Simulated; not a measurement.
# Ni: what the fields show

```yaml
crystal:
  lattice:
    - [0.00000, 0.00000, 2.80030]
    - [-2.80030, 2.80030, 0.00000]
    - [-2.80030, -2.80030, 0.00000]
  atoms:
    - { symbol: Ni, position: [0.00000, 0.28055, 0.75000] }
    - { symbol: Ni, position: [0.50000, 0.78055, 0.75000] }
    - { symbol: Ni, position: [0.00000, 0.71945, 0.25000] }
    - { symbol: Ni, position: [0.50000, 0.21945, 0.25000] }
```

Space group Cmcm; a point of a scan over the structure, not its minimum; a cell that goes back to a database of computed crystals (as listed there, or changed since), not necessarily the ambient phase; the SCF solution may not be the lowest one; PAW files of the earlier set (soft_1); spin-polarised.

Computed with DFT PBE, scalar-relativistic, plane waves, PAW.

In a PAW calculation such maps are meaningful between the atoms, not at the nuclei.

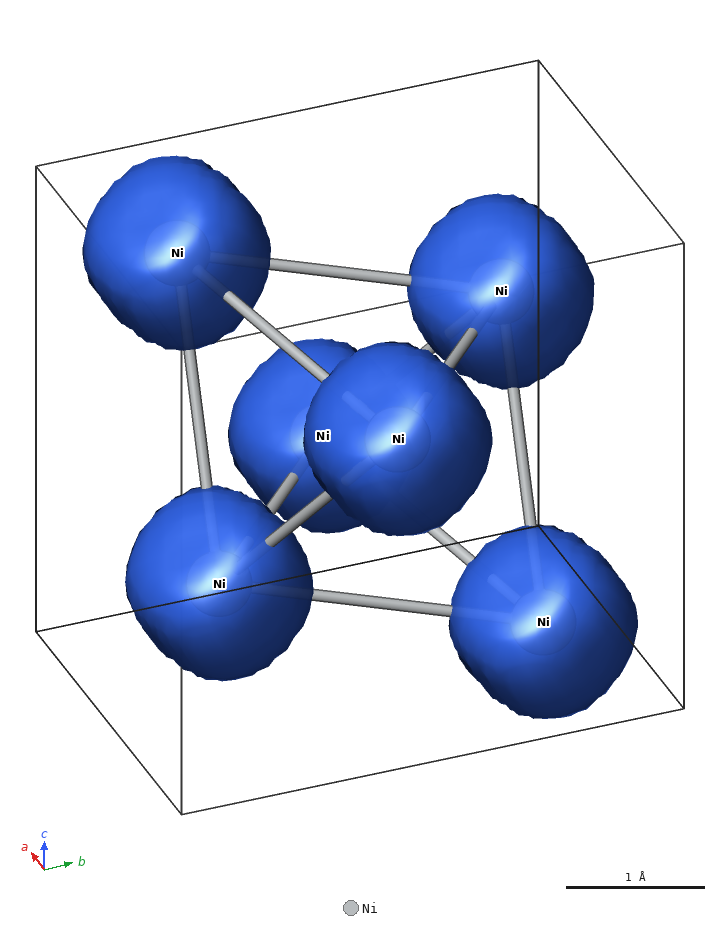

Figure 1. Isosurface of the spin density (up minus down) at +0.1 e/Å³ (blue), seen at an oblique angle. Sticks mark near contacts.

Q: Where is the spin, and how is it ordered?

A: The largest spin moments sit on Ni: +0.6 μB (×4) in one cell of 4 atoms: parallel main moments (a ferromagnetic arrangement) in this solution. The cell of the calculation (2 atoms) carries 1.2 μB of net spin moment.

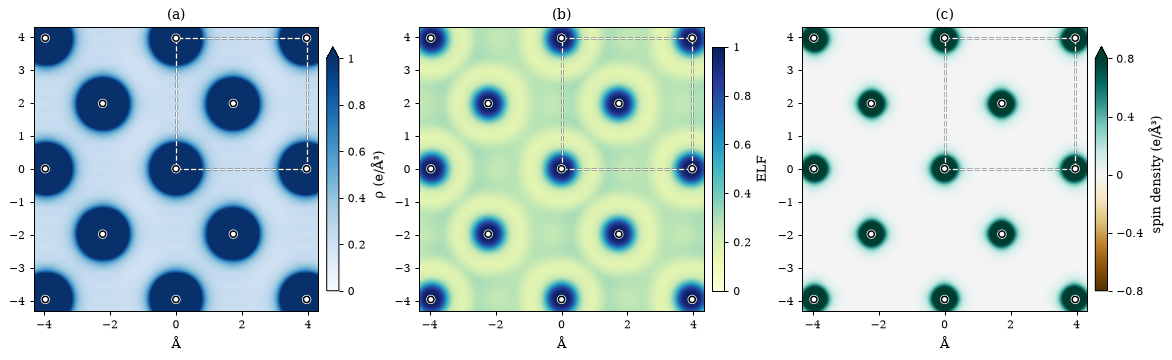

Figure 2. (a) valence electron density; (b) electron localisation function; (c) spin density (up minus down) on the (100) plane of the conventional cell. Circles mark the nuclei in the plane (Ni).

Q: Describe what can be read from this map.

A: Atoms in the plane: Ni. Ni–Ni (2.63 Å): ρ at the midpoint is about 0.27 e/Å³; the ELF is about 0.25 at the midpoint; no localised pair shows between them. Between the atoms the lowest density in this plane is 0.2 e/Å³. The features right at Ni lie inside the PAW spheres, where the map follows smoothed inner orbitals and isn't to be read closely.

The PBE single point behind this (2 atoms in its input) needed 54 s on 2 threads of Arm Neoverse V1, with a peak memory of 0.96 GiB. The command was `dft run input.yaml --threads 2 --pin off --max-ram 4096MiB --backend cpu --events-out ev --progress --plain --runs-dir out`. The host was shared with other jobs. The program was a development build.
